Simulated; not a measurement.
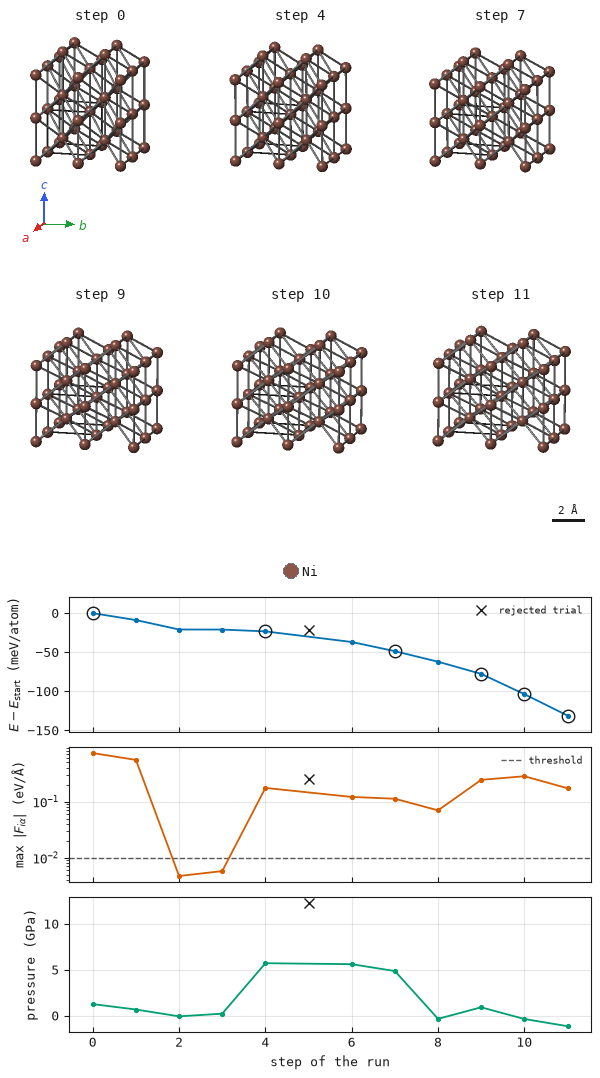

Frames of a relaxation of crystalline Ni (set up in P-1), marked on the history of the run. The picture is a ball-and-stick view of the cell of the calculation, repeated 2 × 2 × 3 with one cell outlined, seen slightly off an axis.

Case: a zone-boundary wave of random shape, sigma 0.05 Å; relaxed back.

These are results of DFT r2SCAN, scalar-relativistic, plane waves, PAW, not measurements.

Input
```yaml
crystal:
  lattice:
    - [0.0, -2.766076347, 0.0]
    - [-2.766076347, 0.0, 0.0]
    - [0.0, 0.0, -2.766076347]
  atoms:
    - { symbol: Ni, position: [0.5060982954, 0.499350127, 0.481274884], spin: 0.76 }
    - { symbol: Ni, position: [-0.0060982954, 0.000649873, 0.018725116], spin: 0.76 }
basis:
  ecutwfc: 500
kpoints:
  mp_grid: { grid: [12, 12, 12] }
hamiltonian:
  xc: r2scan
scf:
  occupations: { method: gaussian, width: 0.15 }
output:
  forces: true
  stress: true
  eigenvalues: true
  populations: true
magnetization:
  spin_polarized: true
relax:
  adjacent_minimum: "off"
  f_tol: 0.01
  max_steps: 80
  cell: { stress_tol: 0.1 }
```

Command:
```bash
dft run input.yaml --threads 2 --pin off --max-ram 5120MiB --backend cpu --events-out ev --progress --plain --runs-dir out
```

> Describe the path.

The run was cut off at its time limit before the relaxation converged, so the last structure is only a point on the way. The energy falls by 131 meV per atom in 10 accepted moves (11 points after the start). Largest force component: 0.73 eV/Å at the start, 0.17 eV/Å at the end. Pressure: 1.26 GPa at the start and −1.14 GPa at the end. The line search rejected the trial step at point 5 of the run, counted from 0. The largest moves relative to the cell, 0.070 Å, are those of Ni1 and Ni2. Ni1 goes along [−1 0 2]. The drawn cell changes as follows: a 2.766 → 2.476 Å (−10.5 %), b 2.766 → 3.435 Å (+24.2 %), c 2.766 → 2.486 Å (−10.1 %), α 90.0° → 89.8°, β 90.0° → 92.5°; the volume changes by −0.2 %. Near-neighbour distances that change, for instance: Ni1–Ni1 2.766 → 2.476 Å, Ni1–Ni2 2.315 → 2.516 Å, Ni1–Ni2 (another image) 2.355 → 2.436 Å, Ni1–Ni2 (another image) 2.474 → 2.450 Å. Within 0.06 Å the space group is P2_1/m at the start and Cmcm at the end; at a tighter tolerance it can be lower. Cost: 22 min on 2 threads of Intel(R) Xeon(R) Processor @ 2.70GHz, with other jobs on the host, peak memory 1.1 GiB. From step 0 to 4: Ni atoms move most (0.06 Å), volume −2.3 %, energy −23.3 meV per atom. From step 4 to 7: Ni atoms move most (0.02 Å), volume +0.6 %, energy −25.3 meV per atom. From step 7 to 9: Ni atoms move most (0.03 Å), volume +1.7 %, energy −29.1 meV per atom. From step 9 to 10: volume +0.1 %, energy −25.9 meV per atom. From step 10 to 11: volume −0.3 %, energy −27.4 meV per atom.
